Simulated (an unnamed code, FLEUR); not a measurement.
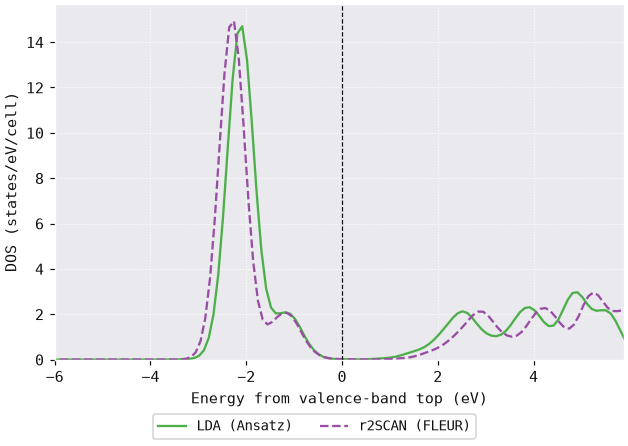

Total densities of states of CsCl-type CsAu, space group Pm-3m, 2 atoms in the cell (cubic a = 4.258 Å), by two methods on the same cell. The DOS curves are built from the levels of the k mesh with Gaussians 0.55 eV wide, which also blur the band edges; ripples of that width can come from the mesh. Each is counted from its own valence-band top.

How do the methods compare?

LDA (unnamed code) gives a gap of 0.89 eV and r2SCAN (FLEUR) gives a gap of 1.29 eV. In the window shown, the tallest filled peak lies at −2.1 eV in LDA (unnamed code) and −2.3 eV in r2SCAN (FLEUR).

Settings. LDA (unnamed code): unnamed-code PAW, no spin polarisation, no spin-orbit coupling, 6×6×6 k mesh, 420 eV cutoff, Fermi-Dirac smearing of 0.05 eV (unnamed code). r2SCAN (FLEUR): all-electron, no spin polarisation, no spin-orbit coupling, 6×6×6 k mesh, Fermi-Dirac smearing of 0.05 eV (FLEUR MaX-R8.1 (later development tree)).

Gaps are the smallest over all k points computed. The two runs differ in program as well. Spin-orbit coupling is left out, which matters for Au and Cs. LDA, GGA and most meta-GGA functionals understate gaps. LDA (unnamed code): the PAW data sets were made with another functional. r2SCAN (FLEUR): the meta-GGA is that of a development version, with a GGA for the radial functions and cores and without core tails.

Wall time with 2 atoms in the input: LDA band structure in the unnamed code, 3.2 s on 2 threads, on Arm Neoverse V1. The hosts were shared, so times are rough. The unnamed code was a development build.
